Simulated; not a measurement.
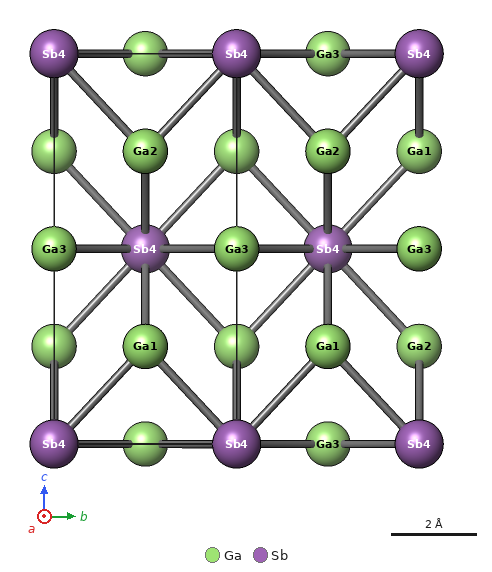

Starting structure of a crystal of Ga3Sb (set up in I4/mmm). Style: ball-and-stick. Shown: the conventional cell (2 times the calculation's cell), repeated 1 × 2 × 1 with one cell outlined, along the a axis. Lengths and directions refer to the drawn axes.

Case: volume × 1.10, shape and atoms relaxed.

Level of theory: DFT PBEsol+D3(BJ), scalar-relativistic, plane waves, PAW.

The input:
```yaml
crystal:
  lattice:
    - [-2.1604076031, 2.1604076031, 4.6190892419]
    - [2.1604076031, -2.1604076031, 4.6190892419]
    - [2.1604076031, 2.1604076031, -4.6190892419]
  atoms:
    - { symbol: Ga, position: [0.75, 0.25, 0.5] }
    - { symbol: Ga, position: [0.25, 0.75, 0.5] }
    - { symbol: Ga, position: [0.5, 0.5, 0.0] }
    - { symbol: Sb, position: [0.0, 0.0, 0.0] }
basis:
  ecutwfc: 420
kpoints:
  mp_grid: { grid: [14, 14, 14] }
hamiltonian:
  xc: pbesol
  dispersion: d3bj
scf:
  occupations: { method: gaussian, width: 0.1 }
output:
  forces: true
  stress: true
  eigenvalues: true
relax:
  adjacent_minimum: "off"
  f_tol: 0.01
  max_steps: 30
  cell: { stress_tol: 0.1, fix: [volume] }
```

Run as
```bash
dft run input.yaml --threads 1 --pin off --max-ram 2560MiB --backend cpu --events-out ev --progress --plain --runs-dir out
```

Question: Predict the outcome.

Answer: The energy falls by 5.2 meV per atom in 5 accepted moves (7 points after the start). All forces vanish by symmetry, so only the cell relaxes. The pressure goes from −4.84 to −4.70 GPa. The line search rejected the trial step at point 5 of the run, counted from 0. The SCF was repeated once at an unchanged geometry on a basis and grid sized afresh for the cell, which shifted the energy by less than 0.05 meV per atom at most. No atom moves by more than 0.005 Å relative to the cell. The drawn cell changes at constant volume: a = b 4.321 → 4.542 Å (+5.1 %), c 9.238 → 8.360 Å (−9.5 %). Some distances before and after: Ga3–Sb4 3.055 → 3.212 Å, Ga1–Sb4 3.162 → 3.086 Å. Among the angles between lasting bonds that change: Sb4–Ga1–Sb4 86.2° → 94.8°, Sb4–Ga1–Sb4 122.2° → 117.3°. The space group stays I4/mmm (No. 139).

History of the run:

| step | E − E(0), meV/atom | pressure, GPa | note |
| --- | --- | --- | --- |
| 0 | 0.00 | -4.84 |  |
| 1 | -0.05 | -4.83 |  |
| 2 | -0.30 | -4.78 |  |
| 3 | -1.12 | -4.62 |  |
| 4 | -5.17 | -4.69 |  |
| 5 | -4.66 | -4.72 | rejected |
| 6 | -5.18 | -4.69 |  |
| 7 | -5.17 | -4.70 | same geometry, new basis |

The end point in the same view:

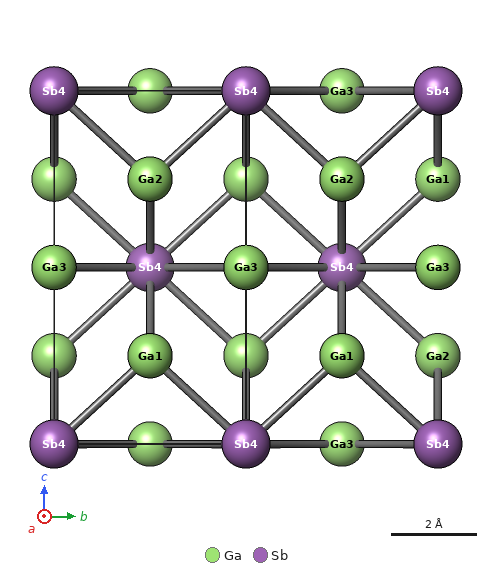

Cost: the PBEsol+D3(BJ) fixed-volume relaxation behind this (4 atoms in its input) needed 2.8 min of wall time on one thread of Intel Xeon 6975P-C (Granite Rapids), with a peak memory of 0.82 GiB. The host was shared, so the time is rough. The program was a development build.
